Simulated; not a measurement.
# Geometry relaxation, with input and output: Zn18O19 (part 1 of 5)

The run: geometry relaxation of Zn18O19 (defect cell, 37 atoms in the cell). Method and program: DFT PBE, scalar-relativistic, plane waves, PAW, no spin polarisation.

The structure derives from a Materials Project entry. It belongs to a series of runs on one base structure; here: O_i, charge +0, atoms relaxed at the host's cell.

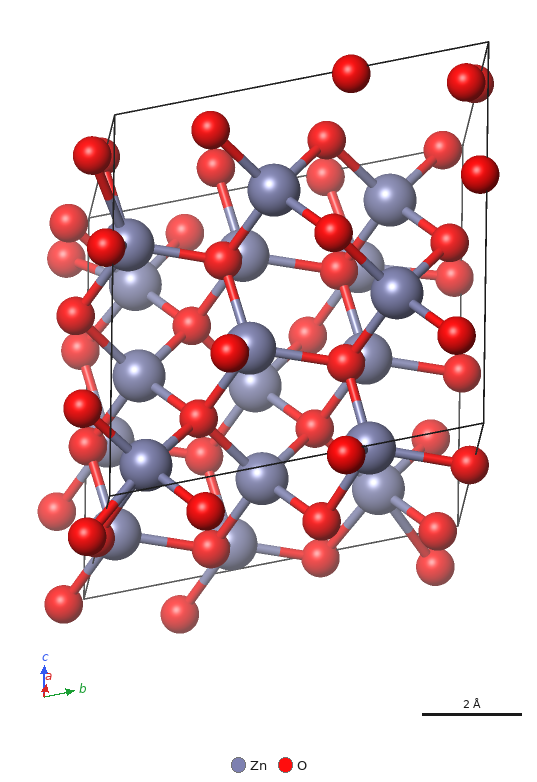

**Figure 1.** The starting structure (ball-and-stick view of the cell of the calculation, seen at an oblique angle; bonded neighbours outside the cell are drawn too).

Results in brief:

| quantity | value |
| --- | --- |
| outcome | converged |
| electrons treated | 330 |
| free energy | −70526.3577 eV |
| Fermi energy | 8.012 eV |
| gap on the k-point mesh | 1.64 eV |
| final volume | 443.69 Å³ |
| largest force (length of the vector) at the end | 0.032 eV/Å |
| hardware | 8 threads of Arm Neoverse V1, 24 GiB of memory available, shared host |
| wall time | 4.4 min (CPU time 32 min) |
| peak memory | 2 GiB |

Input:
```yaml
crystal:
  lattice:
    - [-1.0e-10, -5.680065669, -5.2931776513]
    - [-4.9190811645, 2.8400328345, -5.2931776513]
    - [4.9190811645, 2.8400328344, -5.2931776513]
  atoms:
    - { symbol: Zn, position: [0.388688156, 0.0553548227, 0.0553548227] }
    - { symbol: Zn, position: [0.0553548227, 0.388688156, 0.0553548227] }
    - { symbol: Zn, position: [0.388688156, 0.7220214894, 0.388688156] }
    - { symbol: Zn, position: [0.388688156, 0.388688156, 0.7220214894] }
    - { symbol: Zn, position: [0.0553548227, 0.0553548227, 0.388688156] }
    - { symbol: Zn, position: [0.7224357712, 0.7132548841, 0.0645178635] }
    - { symbol: Zn, position: [0.7220214894, 0.388688156, 0.388688156] }
    - { symbol: Zn, position: [0.0502307648, 0.7201670698, 0.7206943733] }
    - { symbol: Zn, position: [0.716328196, 0.05872092, 0.7243790507] }
    - { symbol: Zn, position: [0.4442437116, 0.4442437116, 0.1109103782] }
    - { symbol: Zn, position: [0.1138845344, 0.7781756202, 0.1100665615] }
    - { symbol: Zn, position: [0.4442437116, 0.1109103782, 0.4442437116] }
    - { symbol: Zn, position: [0.4442437116, 0.7775770449, 0.7775770449] }
    - { symbol: Zn, position: [0.1109103782, 0.4442437116, 0.4442437116] }
    - { symbol: Zn, position: [0.7870586324, 0.1099974542, 0.1175175589] }
    - { symbol: Zn, position: [0.7775770449, 0.7775770449, 0.4442437116] }
    - { symbol: Zn, position: [0.1122108804, 0.1192372172, 0.7719810351] }
    - { symbol: Zn, position: [0.7775770449, 0.4442437116, 0.7775770449] }
    - { symbol: O, position: [0.2623196218, 0.9289862884, 0.9289862884] }
    - { symbol: O, position: [0.9289862884, 0.2623196218, 0.9289862884] }
    - { symbol: O, position: [0.2623196218, 0.5956529551, 0.2623196218] }
    - { symbol: O, position: [0.2623196218, 0.2623196218, 0.5956529551] }
    - { symbol: O, position: [0.9289862884, 0.9289862884, 0.2623196218] }
    - { symbol: O, position: [0.5956529551, 0.5956529551, 0.9289862884] }
    - { symbol: O, position: [0.5956529551, 0.2623196218, 0.2623196218] }
    - { symbol: O, position: [0.9289862884, 0.5956529551, 0.5956529551] }
    - { symbol: O, position: [0.5956529551, 0.9289862884, 0.5956529551] }
    - { symbol: O, position: [0.3178751773, 0.3178751773, 0.984541844] }
    - { symbol: O, position: [0.9830459095, 0.6337431289, 0.99097274] }
    - { symbol: O, position: [0.3178751773, 0.984541844, 0.3178751773] }
    - { symbol: O, position: [0.3178751773, 0.6512085106, 0.6512085106] }
    - { symbol: O, position: [0.984541844, 0.3178751773, 0.3178751773] }
    - { symbol: O, position: [0.6551406532, 0.9865418021, 0.9857761281] }
    - { symbol: O, position: [0.6512085106, 0.6512085106, 0.3178751773] }
    - { symbol: O, position: [0.984198517, 0.9828443899, 0.659496593] }
    - { symbol: O, position: [0.6512085106, 0.3178751773, 0.6512085106] }
    - { symbol: O, position: [0.9185028501, 0.9463108981, 0.9257667174] }
  host:
    lattice:
      - [3.279387443, 0.0, 0.0]
      - [-1.6396937215, 2.8400328345, 0.0]
      - [0.0, 0.0, 5.2931776513]
    atoms:
      - { symbol: Zn, position: [0.6666666667, 0.3333333333, 0.5006021986] }
      - { symbol: Zn, position: [0.3333333333, 0.6666666667, 0.0006021986] }
      - { symbol: O, position: [0.6666666667, 0.3333333333, 0.8797078014] }
      - { symbol: O, position: [0.3333333333, 0.6666666667, 0.3797078014] }
basis:
  ecutwfc: 420
  xc_grid: 2
kpoints:
  mp_grid: { grid: [2, 2, 2], shift: [0.5, 0.5, 0.5] }
hamiltonian:
  xc: pbe
scf:
  occupations: { method: gaussian, width: 0.02 }
output:
  forces: true
  stress: false
  eigenvalues: true
  charged_corrections:
    defect_position: [0.93055556, 0.93055556, 0.93055556]
    epsilon: [[10.5641, 0.0, 0.0], [0.0, 10.5641, 0.0], [0.0, 0.0, 11.6128]]
  write_density: true
  write_potential: true
  elf: true
  volumetric_format: npy
relax:
  adjacent_minimum: "off"
  f_tol: 0.03
  max_steps: 40
```

Launch command:
```bash
dft run input.yaml --threads 8 --pin off --max-ram 16384MiB --backend cpu --events-out ev --progress --plain --runs-dir out
```

Output:
```
Engine: dft, aarch64-unknown-linux-gnu
Pseudopotentials: kind: paw
Pseudopotential: Zn, paw, valence charge 12, recommended cutoff 420 eV (normal), Zn.paw
Pseudopotential: O, paw, valence charge 6, recommended cutoff 420 eV (normal), O.paw
Functional definition: PBE
  parameter kappa = 0.804
  parameter beta = 0.06672455060314922
  exchange = pbe_x(kappa = kappa, mu = beta*pi^2/3)
  correlation = pbe_c(beta = beta)
Crystal: 37 atoms, lattice volume = 443.685 Å³
Basis set: ecut = 420 eV, 8645 PW (Γ), exchange–correlation on 108×108×108 points (8 copies of the dense FFT grid, shifted against one another)
Bands: 202, of which v1, the nominal top of the filled ones, is band 165 counted from 1 (164 counted from 0)
Symmetry: 1 space group operations
Space group: P1 (ITA 1), of the structure as read, at distance tolerance 7.6e-5 Å
k-points: 4 of 8 (time reversal used)
Non-local potential: Zn, projectors of the file, l = 0: 2, l = 1: 2, l = 2: 3, l = 3: 1
Non-local potential: O, projectors of the file, l = 0: 2, l = 1: 2, l = 2: 1
PAW form: soft (Blöchl's): semilocal exchange-correlation on the pseudo side does not see the compensation charge
PAW one-centre angular grid: Zn, 590 points (default); XC on 64 Gauss nodes
PAW one-centre angular grid: O, 110 points (default); XC on 64 Gauss nodes
Initial density: superposition of atomic densities (neutral atoms: chi_scale 0, normalization atom), corrected by the library's trained network
Initial wavefunctions: pseudopotential atomic-orbital guess
Functional: x = pbe(κ = 0.804, μ = 0.2195149727645171), c = pbe(β = 0.06672455060314922)
SCF iter   1: F=—  HF=-70523.565390 eV  |F-HF|=—  |Δ(HF+E_count)|=         —  Δρ=1.07e-2  dr2=3.01e-1  ethr=1.77e-3  ⟨swp⟩=5.8  Hψ=2845  notcnv=0  defer=8
preconditioner: auto → Resta (q_TF=auto, 2.597 Å⁻¹)  ε∞=7.7  [insulator: Δε(μ)=0.163 eV  Ē_g=12.386 eV  σ=0.020 eV  W_gap=1.00  n_scr=130 (ndim 8)  ℏωp=32.0 eV  f_vac=0.040  D(μ)=0.00/eV (n_scr^D=0)  ε∞_Penn≈7.7]
SCF iter   2: F=—  HF=-70523.557670 eV  |F-HF|=—  |Δ(HF+E_count)|=   7.72e-3  Δρ=1.46e-2  dr2=5.84e-1  ethr=9.13e-5  ⟨swp⟩=2.2  Hψ=1620  notcnv=0  defer=121
SCF iter   3: F=—  HF=-70523.559572 eV  |F-HF|=—  |Δ(HF+E_count)|=   1.90e-3  Δρ=1.45e-2  dr2=5.70e-1  ethr=9.13e-5  ⟨swp⟩=2.0  Hψ=1374  notcnv=0  defer=121
SCF iter   4: F=—  HF=-70523.532117 eV  |F-HF|=—  |Δ(HF+E_count)|=   2.75e-2  Δρ=7.11e-3  dr2=1.42e-1  ethr=9.13e-5  ⟨swp⟩=1.8  Hψ=690  notcnv=0  defer=121
SCF iter   5: F=—  HF=-70523.522686 eV  |F-HF|=—  |Δ(HF+E_count)|=   9.43e-3  Δρ=2.01e-3  dr2=7.10e-3  ethr=4.32e-5  ⟨swp⟩=2.0  Hψ=712  notcnv=0  defer=121
SCF iter   6: F=—  HF=-70523.522342 eV  |F-HF|=—  |Δ(HF+E_count)|=   3.44e-4  Δρ=1.59e-3  dr2=5.14e-3  ethr=2.15e-6  ⟨swp⟩=1.0  Hψ=780  notcnv=0  defer=121
SCF iter   7: F=—  HF=-70523.522384 eV  |F-HF|=—  |Δ(HF+E_count)|=   4.22e-5  Δρ=1.58e-3  dr2=4.77e-3  ethr=1.56e-6  ⟨swp⟩=2.0  Hψ=1376  notcnv=0  defer=121
SCF iter   8: F=—  HF=-70523.522056 eV  |F-HF|=—  |Δ(HF+E_count)|=   3.28e-4  Δρ=1.05e-3  dr2=2.06e-3  ethr=1.44e-6  ⟨swp⟩=1.0  Hψ=687  notcnv=0  defer=121
SCF iter   9: F=—  HF=-70523.521928 eV  |F-HF|=—  |Δ(HF+E_count)|=   1.28e-4  Δρ=2.06e-4  dr2=1.40e-4  ethr=6.24e-7  ⟨swp⟩=1.0  Hψ=687  notcnv=0  defer=121
SCF iter  10: F=—  HF=-70523.521911 eV  |F-HF|=—  |Δ(HF+E_count)|=   1.66e-5  Δρ=1.27e-4  dr2=3.40e-5  ethr=4.23e-8  ⟨swp⟩=2.0  Hψ=1279  notcnv=0  defer=121
SCF iter  11: F=-70523.521905 eV  HF=-70523.521910 eV  |F-HF|=5.04e-6  |Δ(HF+E_count)|=   6.64e-7  Δρ=5.14e-5  dr2=7.22e-6  ethr=6.82e-9  ⟨swp⟩=14.8  Hψ=7455  notcnv=0
SCF 1 converged in 11 iterations: F = -70523.521905 eV  dr2 = 7.22e-6
  greatest PAW one-centre occupation: 0.988 electrons in one spin orbital (limit 2), on the Zn atom at site 7 (counted from 0), in its partial waves of l = 2
relax step   1: F+E_penalty+E_count = -70523.52190530 eV  Δ(F+E_penalty+E_count) = +0.000e0 eV  max|allowed force component| = 1.894e0 eV/Å  Δτ_max = 0.0000 Å  (11 SCF iters, dr2 threshold 2.25e-5 eV, accepted)
Initial density: handed on by an earlier stage of this run
Initial wavefunctions: those handed on with the density
iter 1 solved again at ethr=1.70e-4 eV; its pass at ethr=3.10e-3 eV (dr2=5.60e-1 eV) is discarded
SCF iter   1: F=—  HF=-70524.305697 eV  |F-HF|=—  |Δ(HF+E_count)|=         —  Δρ=1.36e-2  dr2=5.60e-1  ethr=1.70e-4  ⟨swp⟩=1.8  Hψ=2768  notcnv=0  defer=121
preconditioner: auto → Resta (q_TF=auto, 2.597 Å⁻¹)  ε∞=7.7  [insulator: Δε(μ)=0.084 eV  Ē_g=12.410 eV  σ=0.020 eV  W_gap=1.00  n_scr=130 (ndim 8)  ℏωp=32.0 eV  f_vac=0.041  D(μ)=0.38/eV (n_scr^D=0)  ε∞_Penn≈7.7]
SCF iter   2: F=—  HF=-70524.309941 eV  |F-HF|=—  |Δ(HF+E_count)|=   4.24e-3  Δρ=2.15e-2  dr2=1.36e0  ethr=1.70e-4  ⟨swp⟩=2.5  Hψ=1376  notcnv=0  defer=121  recentre
SCF iter   3: F=—  HF=-70524.249490 eV  |F-HF|=—  |Δ(HF+E_count)|=   6.05e-2  Δρ=1.07e-2  dr2=3.11e-1  ethr=1.70e-4  ⟨swp⟩=2.0  Hψ=1547  notcnv=0  defer=121
SCF iter   4: F=—  HF=-70524.214009 eV  |F-HF|=—  |Δ(HF+E_count)|=   3.55e-2  Δρ=3.02e-3  dr2=1.63e-2  ethr=9.42e-5  ⟨swp⟩=2.0  Hψ=713  notcnv=0  defer=121
SCF iter   5: F=—  HF=-70524.211913 eV  |F-HF|=—  |Δ(HF+E_count)|=   2.10e-3  Δρ=9.10e-4  dr2=2.33e-3  ethr=4.94e-6  ⟨swp⟩=2.0  Hψ=1374  notcnv=0  defer=121
SCF iter   6: F=—  HF=-70524.212028 eV  |F-HF|=—  |Δ(HF+E_count)|=   1.15e-4  Δρ=4.73e-4  dr2=6.86e-4  ethr=7.07e-7  ⟨swp⟩=1.8  Hψ=692  notcnv=0  defer=121
SCF iter   7: F=—  HF=-70524.212192 eV  |F-HF|=—  |Δ(HF+E_count)|=   1.64e-4  Δρ=2.78e-4  dr2=2.55e-4  ethr=2.08e-7  ⟨swp⟩=2.0  Hψ=1347  notcnv=0  defer=121
SCF iter   8: F=—  HF=-70524.212146 eV  |F-HF|=—  |Δ(HF+E_count)|=   4.58e-5  Δρ=1.51e-4  dr2=6.74e-5  ethr=3.03e-8  ⟨swp⟩=15.5  Hψ=8138  notcnv=0
SCF iter   9: F=—  HF=-70524.212149 eV  |F-HF|=—  |Δ(HF+E_count)|=   2.72e-6  Δρ=1.24e-4  dr2=3.60e-5  ethr=2.04e-8  ⟨swp⟩=11.5  Hψ=7649  notcnv=0
SCF iter  10: F=-70524.212131 eV  HF=-70524.212146 eV  |F-HF|=1.51e-5  |Δ(HF+E_count)|=   2.76e-6  Δρ=9.72e-5  dr2=2.10e-5  ethr=1.09e-8  ⟨swp⟩=10.5  Hψ=7450  notcnv=0
SCF 2 converged in 10 iterations: F = -70524.212131 eV  dr2 = 2.10e-5
relax step   2: F+E_penalty+E_count = -70524.21213094 eV  Δ(F+E_penalty+E_count) = -6.902e-1 eV  max|allowed force component| = 1.225e0 eV/Å  Δτ_max = 0.1116 Å  (10 SCF iters, dr2 threshold 1.00e-4 eV, accepted)
[... from here on the SCF iterations and repeated set-up lines of each step are left out, up to the last step ...]
SCF 3 converged in 9 iterations: F = -70524.705101 eV  dr2 = 2.22e-5
relax step   3: F+E_penalty+E_count = -70524.70510090 eV  Δ(F+E_penalty+E_count) = -4.930e-1 eV  max|allowed force component| = 3.787e-1 eV/Å  Δτ_max = 0.1967 Å  (9 SCF iters, dr2 threshold 9.37e-5 eV, accepted)
SCF 4 converged in 9 iterations: F = -70524.824672 eV  dr2 = 6.05e-6
relax step   4: F+E_penalty+E_count = -70524.82467164 eV  Δ(F+E_penalty+E_count) = -1.196e-1 eV  max|allowed force component| = 3.599e-1 eV/Å  Δτ_max = 0.2000 Å  (9 SCF iters, dr2 threshold 1.37e-5 eV, accepted)
SCF 5 converged in 8 iterations: F = -70524.889408 eV  dr2 = 1.08e-5
relax step   5: F+E_penalty+E_count = -70524.88940808 eV  Δ(F+E_penalty+E_count) = -6.474e-2 eV  max|allowed force component| = 4.594e-1 eV/Å  Δτ_max = 0.1685 Å  (8 SCF iters, dr2 threshold 1.24e-5 eV, accepted)
SCF 6 converged in 7 iterations: F = -70524.990126 eV  dr2 = 2.70e-5
relax step   6: F+E_penalty+E_count = -70524.99012581 eV  Δ(F+E_penalty+E_count) = -1.007e-1 eV  max|allowed force component| = 8.956e-1 eV/Å  Δτ_max = 0.1305 Å  (7 SCF iters, dr2 threshold 1.00e-4 eV, accepted)
SCF 7 converged in 7 iterations: F = -70525.323998 eV  dr2 = 6.46e-5
relax step   7: F+E_penalty+E_count = -70525.32399807 eV  Δ(F+E_penalty+E_count) = -3.339e-1 eV  max|allowed force component| = 1.409e0 eV/Å  Δτ_max = 0.1937 Å  (7 SCF iters, dr2 threshold 1.00e-4 eV, accepted)
SCF 8 converged in 7 iterations: F = -70525.684204 eV  dr2 = 1.88e-5
relax step   8: F+E_penalty+E_count = -70525.68420355 eV  Δ(F+E_penalty+E_count) = -3.602e-1 eV  max|allowed force component| = 1.295e0 eV/Å  Δτ_max = 0.1941 Å  (7 SCF iters, dr2 threshold 1.00e-4 eV, accepted)
SCF 9 converged in 7 iterations: F = -70525.909793 eV  dr2 = 1.50e-5
relax step   9: F+E_penalty+E_count = -70525.90979265 eV  Δ(F+E_penalty+E_count) = -2.256e-1 eV  max|allowed force component| = 1.495e0 eV/Å  Δτ_max = 0.1949 Å  (7 SCF iters, dr2 threshold 1.00e-4 eV, accepted)
SCF 10 converged in 7 iterations: F = -70526.179511 eV  dr2 = 1.36e-5
relax step  10: F+E_penalty+E_count = -70526.17951051 eV  Δ(F+E_penalty+E_count) = -2.697e-1 eV  max|allowed force component| = 4.481e-1 eV/Å  Δτ_max = 0.2000 Å  (7 SCF iters, dr2 threshold 1.00e-4 eV, accepted)
SCF 11 converged in 7 iterations: F = -70526.306987 eV  dr2 = 1.77e-5
relax step  11: F+E_penalty+E_count = -70526.30698668 eV  Δ(F+E_penalty+E_count) = -1.275e-1 eV  max|allowed force component| = 1.391e-1 eV/Å  Δτ_max = 0.2000 Å  (7 SCF iters, dr2 threshold 1.80e-5 eV, accepted)
SCF 12 converged in 8 iterations: F = -70526.339227 eV  dr2 = 9.68e-7
relax step  12: F+E_penalty+E_count = -70526.33922711 eV  Δ(F+E_penalty+E_count) = -3.224e-2 eV  max|allowed force component| = 1.028e-1 eV/Å  Δτ_max = 0.2000 Å  (8 SCF iters, dr2 threshold 1.74e-6 eV, accepted)
SCF 13 converged in 8 iterations: F = -70526.356010 eV  dr2 = 7.50e-7
relax step  13: F+E_penalty+E_count = -70526.35601011 eV  Δ(F+E_penalty+E_count) = -1.678e-2 eV  max|allowed force component| = 9.489e-2 eV/Å  Δτ_max = 0.2000 Å  (8 SCF iters, dr2 threshold 1.02e-6 eV, accepted)
SCF 14 converged in 5 iterations: F = -70526.357664 eV  dr2 = 4.39e-6
relax step  14: F+E_penalty+E_count = -70526.35766392 eV  Δ(F+E_penalty+E_count) = -1.654e-3 eV  max|allowed force component| = 2.235e-2 eV/Å  Δτ_max = 0.0156 Å  (5 SCF iters, dr2 threshold 4.91e-6 eV, accepted)
iter 1 solved again at ethr=1.33e-9 eV; its pass at ethr=3.10e-3 eV (dr2=4.39e-6 eV) is discarded
SCF iter   1: F=—  HF=-70526.357657 eV  |F-HF|=—  |Δ(HF+E_count)|=         —  Δρ=3.49e-5  dr2=4.39e-6  ethr=1.33e-9  ⟨swp⟩=1.0  Hψ=1896  notcnv=0
preconditioner: auto → Resta (q_TF=auto, 2.597 Å⁻¹)  ε∞=7.5  [insulator: Δε(μ)=1.635 eV  Ē_g=12.565 eV  σ=0.020 eV  W_gap=1.00  n_scr=130 (ndim 8)  ℏωp=32.0 eV  f_vac=0.043  D(μ)=0.00/eV (n_scr^D=0)  ε∞_Penn≈7.5]
SCF iter   2: F=—  HF=-70526.357666 eV  |F-HF|=—  |Δ(HF+E_count)|=   9.39e-6  Δρ=1.12e-5  dr2=8.22e-7  ethr=1.33e-9  ⟨swp⟩=2.0  Hψ=1345  notcnv=0
SCF iter   3: F=—  HF=-70526.357666 eV  |F-HF|=—  |Δ(HF+E_count)|=   8.87e-8  Δρ=7.19e-6  dr2=3.83e-7  ethr=2.49e-10  ⟨swp⟩=2.0  Hψ=1269  notcnv=0
SCF iter   4: F=-70526.357666 eV  HF=-70526.357666 eV  |F-HF|=7.85e-8  |Δ(HF+E_count)|=   1.49e-7  Δρ=4.83e-6  dr2=8.70e-8  ethr=3.03e-11  ⟨swp⟩=7.2  Hψ=5663  notcnv=0
SCF 15 converged in 4 iterations: F = -70526.357666 eV  dr2 = 8.70e-8
relax step  15: F+E_penalty+E_count = -70526.35766629 eV  Δ(F+E_penalty+E_count) = -2.372e-6 eV  max|allowed force component| = 2.324e-2 eV/Å  Δτ_max = 0.0000 Å  (4 SCF iters, accepted)
```

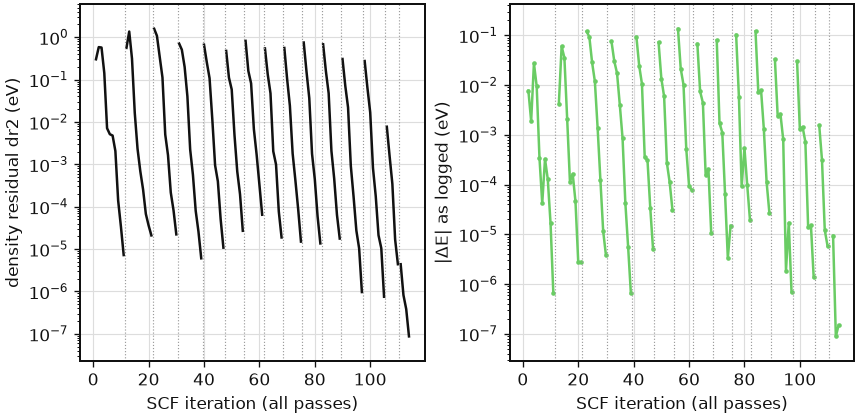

**Figure 2.** Convergence of the self-consistent field: density residual dr2 and size of the energy change against the SCF iteration. The dotted lines part the SCF passes of the relaxation: geometry steps, rejected trials and re-solves on a re-selected basis. The 15 passes take 4 to 11 iterations each, 114 in all.

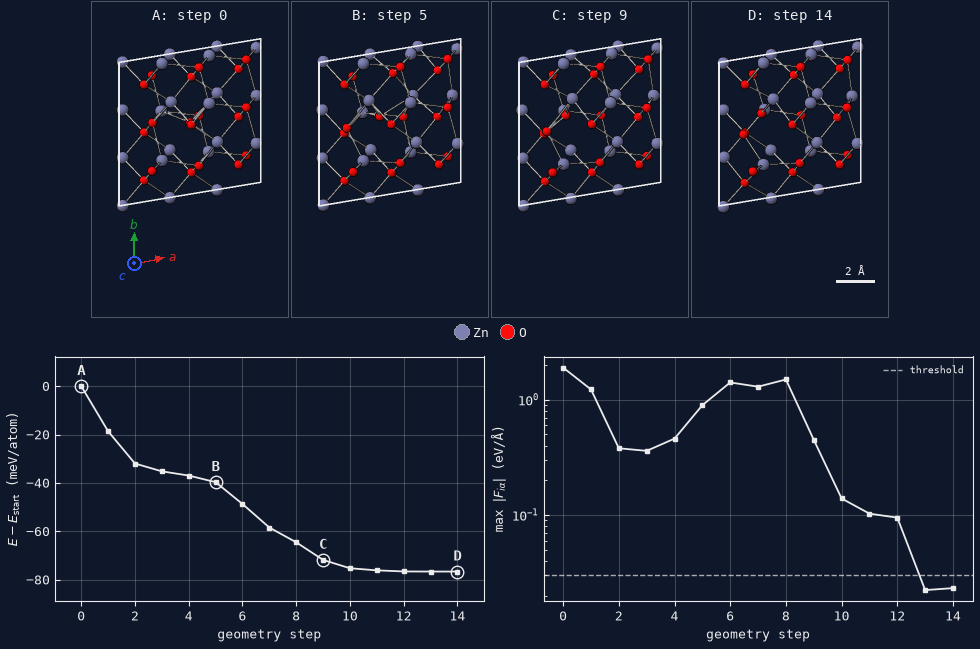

**Figure 3.** Frames of the relaxation (ball-and-stick view of the cell of the calculation (origin shifted), along the c axis) above the curves, on which the letters mark them (the first geometry is step 0 here and step 1 in the log).

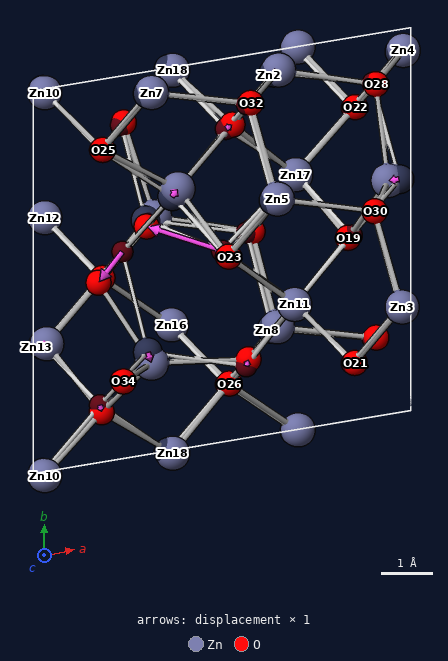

**Figure 4.** Start (faint) and end (solid) with the displacements as pink arrows, at true length (ball-and-stick view of the cell of the calculation (origin shifted), along the c axis). Over 14 geometry steps the energy falls by 76.6 meV per atom. The largest force component goes from 1.9 to 0.023 eV/Å. The atom that moves furthest is O37 (1.57 Å). Largest moves by element: O 1.57 Å, Zn 0.33 Å. The lattice vectors keep their values. Among the contacts that change: Zn11–O37 2.322 → 3.666 Å, Zn17–O37 2.224 → 3.196 Å, Zn15–O33 2.050 → 2.917 Å, Zn9–O33 1.984 → 2.646 Å. New near contacts form: O33–O37 (1.98 → 1.47 Å). Near contacts open: Zn15–O33 (2.05 → 2.92 Å), Zn9–O33 (1.98 → 2.65 Å). Among the angles that change: O25–Zn15–O37 161.5° → 110.7°, Zn9–O37–Zn15 95.4° → 142.2°, O35–Zn9–O37 53.7° → 95.4°. (Atoms are counted from 1 in the order of the input.)

```
SCF converged after 4 iterations
Free energy (F): -70526.357666 eV
Harris-Foulkes:  -70526.357666 eV  (|F-HF|=7.85e-8)
Internal energy: -70526.357666 eV  (E = F + TS)
E sigma→0 (E₀):  -70526.357666 eV
Fermi energy:    8.011935 eV
--- Per-component energies (eV) ---
  E_band       = 500.029677
  E_kinetic    = 5675.010718
  E_local      = -36707.819710  (includes V_loc(G=0)·N_el)
  E_nonlocal   = 12066.420870
  E_hartree    = 15057.959035
  E_xc         = -3850.660610
  E_vxc        = -2699.187787  (∫ρ·V_xc dr)
  E_paw        = -35981.920880  (= ΣΔE_a)
  E_vpaw       = -7950.356839  (= ΣTr[D̂ρ^β])
  E_aug_tail   = 0.039997  (compensation charges beyond the density's cutoff)
  E_ewald      = -26785.387086
  E_smearing   = -0.000000  (= −TS)
  E_closure    = -0.000000  (closes the sum)
  Σ components = -70526.357666   (vs F -70526.357666, Δ=0.00e0)
```
